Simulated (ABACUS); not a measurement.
## Electronic-structure run of InP (part 2 of 2)

InP (2 atoms in the cell); Kohn-Sham DFT of a periodic cell, LDA, GBRV ultrasoft 1.5 LDA, no spin polarisation (ABACUS 3.10.1); cutoff 544.23 eV, 6×6×6 k-mesh, fermi-dirac of 0.05 eV. The structure derives from an entry of the Crystallography Open Database.

Geometry of the input (Å; fractional positions):
```
0.0000  2.9305  2.9305
2.9305  0.0000  2.9305
2.9305  2.9305  0.0000
In 0.0000  0.0000  0.0000
P  0.7500  0.7500  0.7500
```

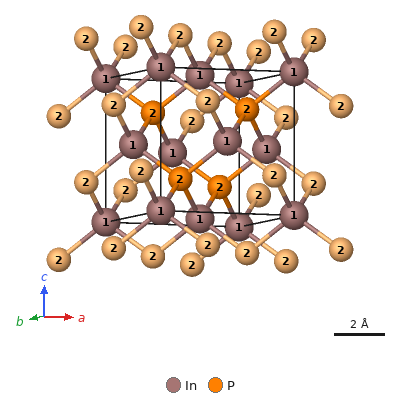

Fig. 1: The structure as given in the input (ball-and-stick view of the cell 4 times as large as that of the calculation, set on its symmetry axes, seen at an oblique angle; neighbours outside the cell are drawn fainter; atoms are numbered from 1 in the order of the input).

**Output, continued**
```
                               nkstot now = 16
[... K-POINTS DIRECT COORDINATES: 16 rows ...]

           k-point number in this process = 4
       minimum distributed K point number = 4
[... stars of the k points ...]

[... K-POINTS CARTESIAN COORDINATES: 4 rows ...]

[... K-POINTS DIRECT COORDINATES: 4 rows ...]

 SETUP PLANE WAVES FOR WAVE FUNCTIONS
     energy cutoff for wavefunc (unit:Ry) = 40
              fft grid for wave functions = [ 32, 32, 32 ]
                    number of plane waves = 1837
                         number of sticks = 199

 PARALLEL PW FOR WAVE FUNCTIONS
     PROC   COLUMNS(POT)             PW
        1            199           1837
 --------------- sum -------------------
        1            199           1837

 SETUP NONLOCAL PSEUDOPOTENTIALS IN PLANE WAVE BASIS
 In non-local projectors:
 projector 1 L=0
 projector 2 L=0
 projector 3 L=1
 projector 4 L=1
 projector 5 L=2
 projector 6 L=2
 P non-local projectors:
 projector 1 L=0
 projector 2 L=0
 projector 3 L=1
 projector 4 L=1
 projector 5 L=2
 projector 6 L=2
      TOTAL NUMBER OF NONLOCAL PROJECTORS = 36

 Init Non-Local PseudoPotential table :
 Init Non-Local-Pseudopotential done.

                                     npwx = 1459

 Make real space PAO into reciprocal space.
       max mesh points in Pseudopotential = 769
     dq(describe PAO in reciprocal space) = 0.01
                                    max q = 763

 number of pseudo atomic orbitals for In is 3
WARNING: norm of atomic wavefunction # 3 of atomic type In is 0.99999, renormalized

 number of pseudo atomic orbitals for P is 2
WARNING: norm of atomic wavefunction # 2 of atomic type P is 0.999976, renormalized

 -------------------------------------------
 SELF-CONSISTENT
 -------------------------------------------
                                 init_chg = atomic

 PW ALGORITHM --------------- ION=   1  ELEC=   1--------------------------------

 Density error is 2.71746046368
                          Error Threshold = 0.01
----------------------------------------------------------
     Energy           Rydberg                 eV
----------------------------------------------------------
 E_KohnSham     -147.4690587671      -2006.4194779298
 E_Harris       -164.9776717139      -2244.6363780825
 E_Fermi        0.5674202434         7.7201484706
----------------------------------------------------------

 PW ALGORITHM --------------- ION=   1  ELEC=   2--------------------------------

 Density error is 0.863796874566
                          Error Threshold = 0.01
----------------------------------------------------------
     Energy           Rydberg                 eV
----------------------------------------------------------
 E_KohnSham     -148.5396230524      -2020.9852522854
 E_Harris       -141.8057237096      -1929.3658514637
 E_Fermi        0.5315931348         7.2326956504
----------------------------------------------------------

 PW ALGORITHM --------------- ION=   1  ELEC=   3--------------------------------

 Density error is 0.00849213334736
                          Error Threshold = 0.00479887152537
----------------------------------------------------------
     Energy           Rydberg                 eV
----------------------------------------------------------
 E_KohnSham     -148.7004799129      -2023.1738221498
 E_Harris       -148.1698558828      -2015.9543118450
 E_Fermi        0.5113727515         6.9575832224
----------------------------------------------------------

 PW ALGORITHM --------------- ION=   1  ELEC=   4--------------------------------

 Density error is 0.000247583113719
                          Error Threshold = 4.71785185964e-05
----------------------------------------------------------
     Energy           Rydberg                 eV
----------------------------------------------------------
 E_KohnSham     -148.7022886238      -2023.1984309240
 E_Harris       -148.7163712502      -2023.3900348864
 E_Fermi        0.5165523801         7.0280556843
----------------------------------------------------------

 PW ALGORITHM --------------- ION=   1  ELEC=   5--------------------------------

 Density error is 3.04098227895e-05
                          Error Threshold = 1.37546174288e-06
----------------------------------------------------------
     Energy           Rydberg                 eV
----------------------------------------------------------
 E_KohnSham     -148.7023180171      -2023.1988308399
 E_Harris       -148.7527133028      -2023.8844938783
 E_Fermi        0.5146338036         7.0019521120
----------------------------------------------------------

 PW ALGORITHM --------------- ION=   1  ELEC=   6--------------------------------

 Density error is 2.23329382705e-07
                          Error Threshold = 1.68943459942e-07
----------------------------------------------------------
     Energy           Rydberg                 eV
----------------------------------------------------------
 E_KohnSham     -148.7023254653      -2023.1989321780
 E_Harris       -148.7002693550      -2023.1709573623
 E_Fermi        0.5143156896         6.9976239497
----------------------------------------------------------

 PW ALGORITHM --------------- ION=   1  ELEC=   7--------------------------------

 Density error is 5.55241770089e-09
                          Error Threshold = 1.24071879281e-09
----------------------------------------------------------
     Energy           Rydberg                 eV
----------------------------------------------------------
 E_KohnSham     -148.7023255182      -2023.1989328981
 E_KS(sigma->0) -148.7023220171      -2023.1988852634
 E_Harris       -148.7019015873      -2023.1931650222
 E_band         -4.1848227917        -56.9374350880
 E_one_elec     -55.8438076801       -759.7939824650
 E_Hartree      40.0020080570        544.2552410173
 E_xc           -43.1401146954       -586.9513722308
 E_Ewald        -89.7204041976       -1220.7087239501
 E_entropy(-TS) -0.0000070022        -0.0000952694
 E_descf        0.0000000000         0.0000000000
 E_exx          0.0000000000         0.0000000000
 E_Fermi        0.5142890707         6.9972617800
----------------------------------------------------------

 charge density convergence is achieved
 final etot is -2023.1989329 eV
 EFERMI = 6.99726178 eV

 STATE ENERGY(eV) AND OCCUPATIONS    NSPIN == 1
 1/4 kpoint (Cartesian) = 0.0000 0.0000 0.0000 (1459 pws)
       1       -7.42490     0.00925926
       2       -7.42490     0.00925926
       3       -7.42490     0.00925926
       4       -7.27059     0.00925926
       5       -7.27059     0.00925926
       6       -4.83271     0.00925926
       7        6.74253     0.00920284
       8        6.74253     0.00920284
       9        6.74253     0.00920284
      10        7.19593    0.000170965
      11        10.6784    9.83480e-35
      12        10.6784    9.83480e-35
      13        10.6784    9.83480e-35
      14        14.9691    5.29917e-72
      15        16.1657    2.13961e-82
      16        16.1657    2.13961e-82
      17        17.7277        0.00000
      18        17.7277        0.00000
      19        17.7277        0.00000

 2/4 kpoint (Cartesian) = 0.028437 0.028437 0.028437 (1432 pws)
       1       -7.45724      0.0740741
       2       -7.41204      0.0740741
       3       -7.41204      0.0740741
       4       -7.26975      0.0740741
       5       -7.26975      0.0740741
       6       -4.51536      0.0740741
       7        4.47446      0.0740741
       8        6.42695      0.0740732
       9        6.42695      0.0740732
      10        8.34012    1.60595e-13
      11        11.0669    3.31754e-37
      12        11.1251    1.03741e-37
      13        11.1251    1.03741e-37
      14        15.2927    6.55340e-74
      15        15.2927    6.55340e-74
      16        15.9283    1.97429e-79
      17        17.3897        0.00000
      18        19.6536        0.00000
      19        19.6536        0.00000

 3/4 kpoint (Cartesian) = 0.056873 0.056873 0.056873 (1441 pws)
       1       -7.51760      0.0740741
       2       -7.39206      0.0740741
       3       -7.39206      0.0740741
       4       -7.26347      0.0740741
       5       -7.26347      0.0740741
       6       -3.69247      0.0740741
       7        2.07403      0.0740741
       8        5.94216      0.0740741
       9        5.94216      0.0740741
      10        8.18532    3.55061e-12
      11        11.4826    8.13099e-41
      12        11.4826    8.13099e-41
      13        12.8103    2.39146e-52
      14        15.3568    1.81841e-74
      15        15.7461    7.54888e-78
      16        15.7461    7.54888e-78
      17        20.2653        0.00000
      18        20.9480        0.00000
      19        21.5929        0.00000

 4/4 kpoint (Cartesian) = 0.085310 0.085310 0.085310 (1458 pws)
       1       -7.54605      0.0370370
       2       -7.38540      0.0370370
       3       -7.38540      0.0370370
       4       -7.25709      0.0370370
       5       -7.25709      0.0370370
       6       -3.07117      0.0370370
       7       0.886506      0.0370370
       8        5.74265      0.0370370
       9        5.74265      0.0370370
      10        8.03039    3.93532e-11
      11        11.4329    1.09836e-40
      12        11.4329    1.09836e-40
      13        13.6192    1.12534e-59
      14        15.9237    1.08179e-79
      15        17.2633        0.00000
      16        17.2633        0.00000
      17        18.8622        0.00000
      18        19.2863        0.00000
      19        19.2863        0.00000

------------------------------------------------------------------------------------------
 TOTAL-FORCE (eV/Angstrom)
------------------------------------------------------------------------------------------
                       In1         0.0000000000         0.0000000000         0.0000000000
                        P1         0.0000000000         0.0000000000         0.0000000000
------------------------------------------------------------------------------------------

----------------------------------------------------------------
 TOTAL-STRESS (KBAR)
----------------------------------------------------------------
       -18.4247330351         0.0000000000        -0.0000000000
         0.0000000000       -18.4247330351         0.0000000000
         0.0000000000        -0.0000000000       -18.4247330351
----------------------------------------------------------------
 TOTAL-PRESSURE: -18.424733 KBAR

 --------------------------------------------
 !FINAL_ETOT_IS -2023.1989328980630489 eV
 --------------------------------------------
```

**Key numbers**

```csv
quantity,value
outcome,converged
space group (tolerance 0.01 Å),F-43m (216)
electrons treated,18
free energy,−2023.1989 eV
Fermi energy of the self-consistent step,6.997 eV
gap on the k-point mesh,0.45 eV
pressure,−1.84 GPa
largest force (length of the vector),under 0.001 eV/Å
```

Hardware: 4 MPI ranks of Intel Xeon 6975P-C (Granite Rapids). The host was shared with other jobs.
